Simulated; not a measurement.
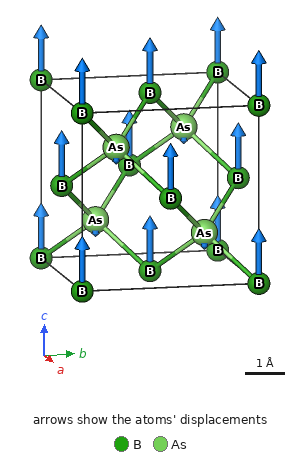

One vibrational mode of solid BAs relaxed at 16 GPa at the zone centre. The blue arrows give the relative displacements of the atoms. Style: ball-and-stick. Shown: the conventional cell (4 times the calculation's cell), slightly off an axis. Lengths and directions refer to the drawn axes.

Computed with an electronic-structure code, DFT PBE, scalar-relativistic, plane waves, PAW. Settings: plane-wave cutoff 420 eV; k-point mesh 10 × 10 × 10; occupations fixed; target pressure 16 GPa; no spin polarisation.

Frequencies are those without the non-analytic (LO–TO) term.

What mode is this, and where does it lie in the spectrum?

Answer. This is the T₂ mode (triply degenerate; one member of the set is drawn) at 748 cm⁻¹, the only optical level, infrared- and Raman-active by symmetry. The B sublattice moves against the As sublattice, along c; the kinetic energy is shared as B 87 %, As 13 %. Its infrared intensity is 3.9 (D/Å)²/amu for the set. The value is the transverse one; the longitudinal partner lies at 755 cm⁻¹.

Time and hardware: the PBE phonon run behind this needed 76 s on one thread of AMD EPYC 7R43 (Zen 3), with a peak memory of 0.6 GiB. The command was `dft run input.yaml --threads 1 --pin off --max-ram 3072MiB --backend cpu --events-out ev --progress --plain --runs-dir out`. The host was shared, so the time is rough. The program was a development build.
